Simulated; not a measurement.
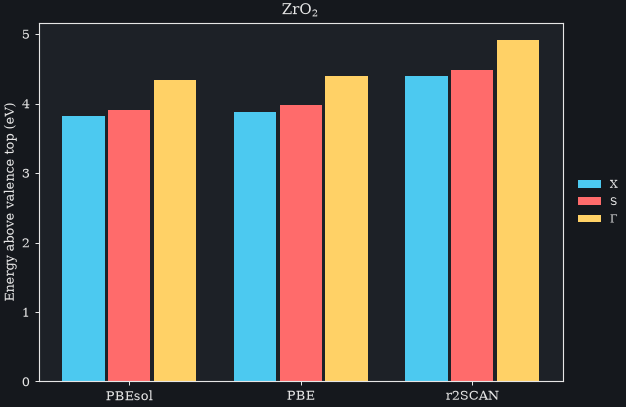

Lowest conduction level at each named k point, counted from the valence-band top at Γ, by several methods on one cell of ZrO2, space group Pca2_1, 12 atoms in the cell; a = 5.26 Å, b = 5.07 Å, c = 5.08 Å, α = 90.00°, β = 90.00°, γ = 90.00°. All runs are without spin-orbit coupling and carry no moments. In reduced coordinates of the cell that was run, X is (0, 0.5, 0) and S is (0, 0.5, 0.5). The cell is at 6 GPa in PBE.

| method | program | X (eV) | S (eV) | Γ (eV) |
| --- | --- | --- | --- | --- |
| PBEsol | unnamed code | 3.82 | 3.91 | 4.34 |
| PBE | unnamed code | 3.88 | 3.98 | 4.39 |
| r2SCAN | unnamed code | 4.40 | 4.48 | 4.92 |

**One method is left out: HSE06. Predict its row. It was run as: HSE06, built-in PAW, 4×4×4 k mesh, 420 eV cutoff, Fermi-Dirac smearing of 0.05 eV.**

Exact exchange opens the gap over the semilocal values shown, the highest of which is 4.40 eV (r2SCAN) at X. HSE06 gives 5.51 eV at X, 5.58 eV at S and 6.09 eV at Γ, which is +1.63 eV from PBE at X.

**Does HSE06 shift these levels rigidly from PBE?**

The shifts are +1.63 eV at X, +1.60 eV at S and +1.70 eV at Γ, and at points that aren't plotted +1.63 eV (Y), +1.68 eV (Z), +1.67 eV (T), +1.59 eV (U) and +1.63 eV (R): over the named points that both runs hold, a spread of 0.11 eV on a mean of 1.64 eV, so one shift describes them well.

**How do the methods rank at X?**

From low to high: PBEsol 3.82, PBE 3.88, r2SCAN 4.40, HSE06 5.51 eV.

Settings. PBEsol: built-in PAW, 4×4×4 k mesh, 420 eV cutoff, Fermi-Dirac smearing of 0.05 eV. PBE: built-in PAW, 4×4×4 k mesh, 420 eV cutoff, Fermi-Dirac smearing of 0.05 eV. r2SCAN: built-in PAW, 4×4×4 k mesh, 500 eV cutoff, Fermi-Dirac smearing of 0.05 eV.

These are four of the 7 methods that were run on this cell. The usual form of ZrO2 is monoclinic. PBEsol, r2SCAN and HSE06: the PAW data sets were made with another functional. LDA, GGA and most meta-GGA functionals understate gaps. In reduced coordinates of the cell that was run, Y is (0, 0, 0.5), Z is (0.5, 0, 0), T is (0.5, 0, 0.5), U is (0.5, 0.5, 0) and R is (0.5, 0.5, 0.5).

Wall times with 12 atoms in the input: PBEsol band structure, 38 s on 4 threads; HSE06 single point, 47 s on one NVIDIA H100 GPU, with 2 threads; r2SCAN band structure, 47 s on 4 threads; PBE band structure, 60 s on 4 threads. They ran on 2 to 4 threads of various AMD EPYC and Arm Neoverse processors, plus one NVIDIA H100 GPU for one of the runs. Launch command of the longest: `dft run input.yaml --threads 4 --pin off --max-ram 11264MiB --backend cpu --events-out ev --progress --plain --runs-dir out`. The times give a sense of scale, and aren't a controlled comparison. The hosts were shared with other jobs. The program was a development build.
